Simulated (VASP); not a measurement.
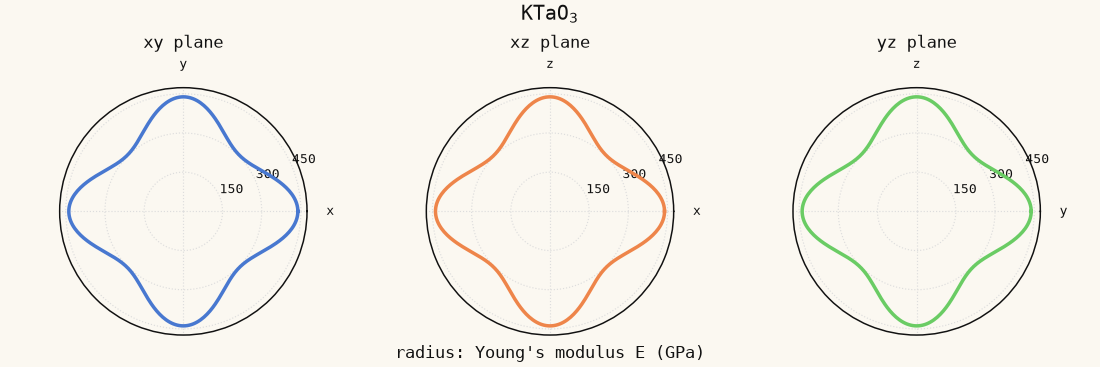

Plotted: Young's modulus as a function of direction in the xy, xz and yz planes for KTaO₃, space group Pm-3m (No. 221).

Starting cell:
```xyz
5
Lattice="3.9948 0.0000 0.0000 0.0000 3.9948 0.0000 0.0000 0.0000 3.9948" Properties=species:S:1:pos:R:3 pbc="T T T"
K     1.9974    1.9974    1.9974
Ta    0.0000    0.0000    0.0000
O     1.9974    0.0000    0.0000
O     0.0000    1.9974    0.0000
O     0.0000    0.0000    1.9974
```

How it was computed, with VASP 6.6.1: plane-wave DFT, no spin polarisation; elastic constants in Voigt order on the axes of the given cell. Level: r2SCAN.

| setting | value |
| --- | --- |
| k mesh | 8×8×8 |
| occupations | Gaussian |
| smearing width | 0.03 eV |
| potentials | VASP PAW PBE potentials, recommended |
| wave cutoff | 600 eV |
| read at | relaxed atoms |

The cell shown is the relaxed one, at which the result was read.

### How anisotropic is Young's modulus?

Over all directions E runs from 275 to 438 GPa, a ratio of 1.59.

### What is E along the Cartesian axes and along their diagonal?

E is 438 GPa along x, y and z alike, and 275 GPa along the body diagonal x + y + z.

Timing: the r2SCAN elastic-constant run behind this (5 atoms in its input) took 89 min on one MPI rank of Intel Xeon Platinum 8488C (Sapphire Rapids). The command was `mpirun -np 1 vasp_std > vasp.out`. The host was shared, so the time is rough.
